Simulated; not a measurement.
A series of calculations on TiGa3

Part 1: Relaxation

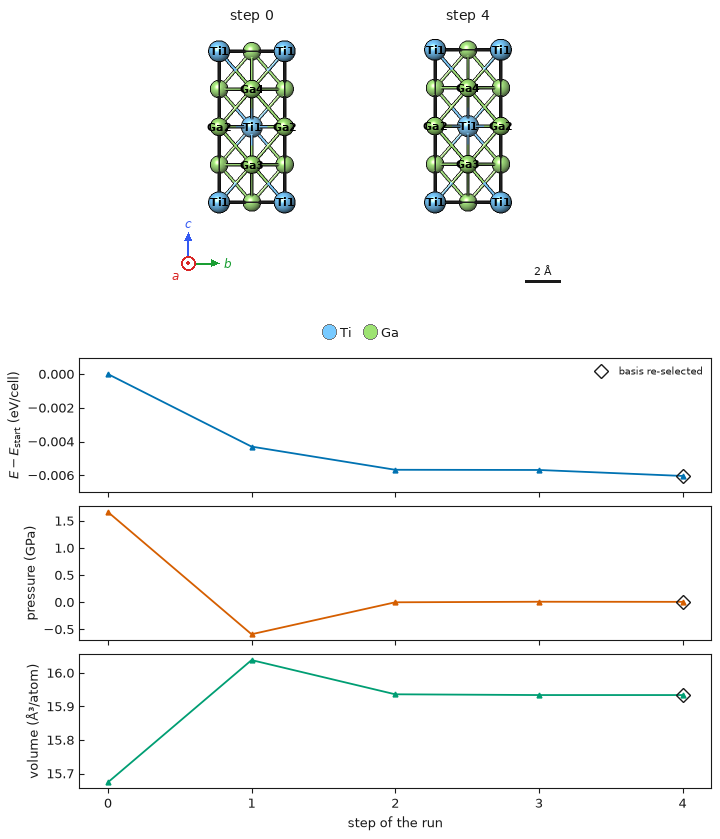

First and last geometry of a relaxation of a crystal of TiGa₃ (set up in I4/mmm), with the history of the run. The picture is a ball-and-stick view of the conventional cell (2 times the calculation's cell), seen along the a axis. Lengths and directions refer to the drawn axes.

All numbers below come from DFT PBE, scalar-relativistic, plane waves, PAW.

Input file:
```yaml
crystal:
  lattice:
    - [-1.8945, 1.8945, 4.367]
    - [1.8945, -1.8945, 4.367]
    - [1.8945, 1.8945, -4.367]
  atoms:
    - { symbol: Ti, position: [0.0, 0.0, 0.0] }
    - { symbol: Ga, position: [0.5, 0.5, 0.0] }
    - { symbol: Ga, position: [0.75, 0.25, 0.5] }
    - { symbol: Ga, position: [0.25, 0.75, 0.5] }
basis:
  ecutwfc: 420
kpoints:
  mp_grid: { grid: [16, 16, 16] }
hamiltonian:
  xc: pbe
scf:
  occupations: { method: gaussian, width: 0.1 }
output:
  forces: true
  stress: true
  eigenvalues: true
relax:
  adjacent_minimum: "off"
  f_tol: 0.005
  max_steps: 80
  cell: { stress_tol: 0.05 }
```

Q: Did the run converge, and what did it change?

A: It converged. Over 3 accepted moves (4 points after the start) the energy falls by 6.0 meV per cell of the calculation. All forces vanish by symmetry, so only the cell relaxes. The pressure goes from 1.66 to 0.01 GPa. The SCF was repeated once at an unchanged geometry on a basis and grid sized afresh for the cell, which shifted the energy by 0.4 meV per cell of the calculation at most. No atom moves by more than 0.005 Å relative to the cell. Cell: a = b 3.789 → 3.802 Å (+0.3 %), c 8.734 → 8.820 Å (+1.0 %). Volume +1.7 %. Some distances before and after: Ti1–Ga3 2.891 → 2.911 Å, Ga2–Ga3 2.891 → 2.911 Å, Ga3–Ga4 2.679 → 2.688 Å, Ti1–Ga2 2.679 → 2.688 Å. The space group stays I4/mmm (No. 139).

Part 2: Relaxation

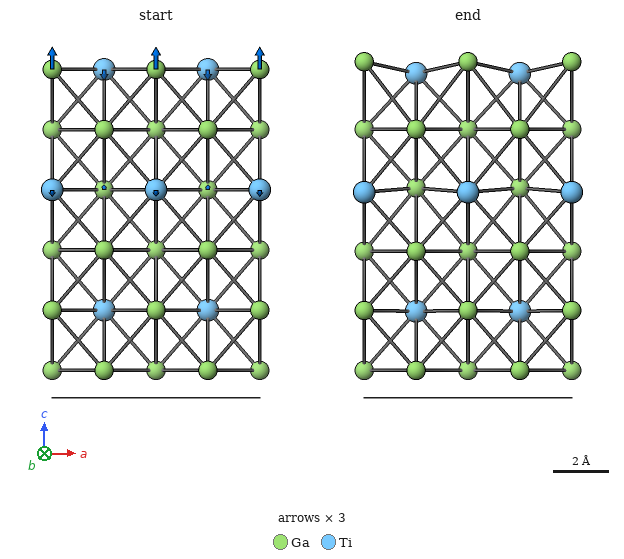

The structure of a slab of composition TiGa3 (cut from the I4/mmm phase) before (left) and after (right) a relaxation, at one scale. The blue arrows give the displacements, magnified 3 times.

A ball-and-stick model of the 2 × 2 repeat of the cell, outlined in the plane, without the vacuum, seen along the b axis.

Case: (0 0 1) slab, atoms relaxed. The slab is the (0 0 1) face of TiGa3.

Method: DFT PBE, scalar-relativistic, plane waves, PAW.

Input file:
```yaml
crystal:
  lattice:
    - [3.8015532912, 0.0, 0.0]
    - [0.0, 3.8015532912, 0.0]
    - [0.0, 0.0, 26.0256154003]
  atoms:
    - { symbol: Ga, position: [0.5, 0.0, 0.2881776236] }
    - { symbol: Ga, position: [0.0, 0.5, 0.2881776236] }
    - { symbol: Ti, position: [0.5, 0.5, 0.3729065742] }
    - { symbol: Ga, position: [0.0, 0.0, 0.3729065742] }
    - { symbol: Ga, position: [0.0, 0.5, 0.4576355247] }
    - { symbol: Ga, position: [0.5, 0.0, 0.4576355247] }
    - { symbol: Ti, position: [0.0, 0.0, 0.5423644753] }
    - { symbol: Ga, position: [0.5, 0.5, 0.5423644753] }
    - { symbol: Ga, position: [0.5, 0.0, 0.6270934258] }
    - { symbol: Ga, position: [0.0, 0.5, 0.6270934258] }
    - { symbol: Ti, position: [0.5, 0.5, 0.7118223764] }
    - { symbol: Ga, position: [0.0, 0.0, 0.7118223764] }
basis:
  ecutwfc: 420
kpoints:
  mp_grid: { grid: [9, 9, 1] }
hamiltonian:
  xc: pbe
scf:
  occupations: { method: gaussian, width: 0.1 }
output:
  forces: true
  eigenvalues: true
relax:
  adjacent_minimum: "off"
  f_tol: 0.02
  max_steps: 60
efield:
  axis: 3
  dipole_correction: true
```

What changed between the two?

Answer. The atom that moves furthest relative to the layer's centre is Ga12 (0.28 Å along the normal (+c)). By element the largest moves are Ga 0.28 Å, Ti 0.14 Å. The cell doesn't change. Some distances before and after: Ga10–Ga12 2.911 → 3.120 Å, Ga10–Ti11 2.911 → 2.797 Å, Ga5–Ga8 2.911 → 2.999 Å, Ti7–Ga10 2.911 → 2.988 Å. Bond angles that change, for instance: Ti11–Ga12–Ti11 180.0° → 162.1°. The energy falls by 0.185 eV per cell of the calculation in 4 geometry steps. Largest force component: 0.86 eV/Å at the start, 0.014 eV/Å at the end. The run took roughly 3 core-minutes on a shared host.

Part 3: A change

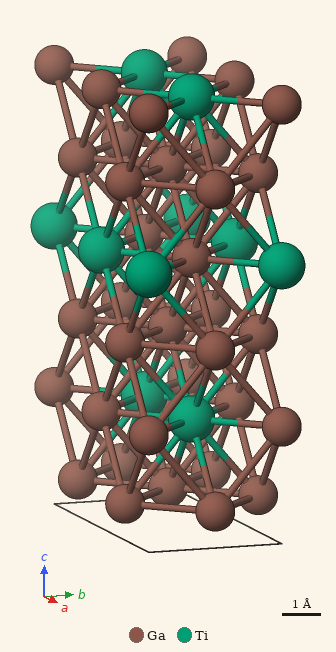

The starting point is a (0 0 1) slab of TiGa3 as cut from the relaxed bulk. The picture is a ball-and-stick view of the 2 × 1 repeat of the cell, outlined in the plane, without the vacuum, seen slightly off an axis.

These are results of DFT PBE, scalar-relativistic, plane waves, PAW, not measurements. (plane-wave cutoff 420 eV; occupations gaussian; smearing width 0.1 eV; no spin polarisation) The k-mesh is chosen for each cell (9×9×8, 9×9×1).

Change: The atoms of the slab are relaxed at the bulk's in-plane cell.

The input:

The input is the one shown above.

Question: Predict the response.

Answer: The surface energy (mean of the two faces) falls from 1.47 to 1.36 J/m². The top spacing, between the TiGa and Ga2 planes, goes from 2.21 to 2.26 Å (+2.6 %), the bottom one (Ga2 to TiGa) from 2.21 to 2.18 Å (−1.1 %). The top plane rumples by 0.42 Å. The work function of the top face goes from 3.94 to 4.17 eV. The cell stays as it was. The largest move relative to the layer's centre is that of Ga12, 0.28 Å along the normal (+c). By element the largest moves are Ga 0.28 Å, Ti 0.14 Å. Some distances before and after: Ga–Ga 2.911 → 2.869 to 3.120 Å, Ga–Ti 2.911 → 2.797 to 2.988 Å, Ga–Ti 2.688 → 2.688 to 2.721 Å.

Drawn alike, the variant:

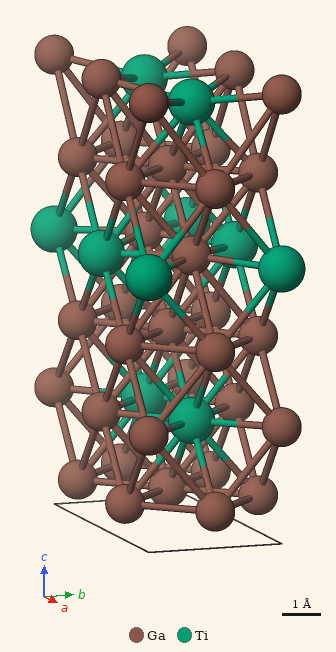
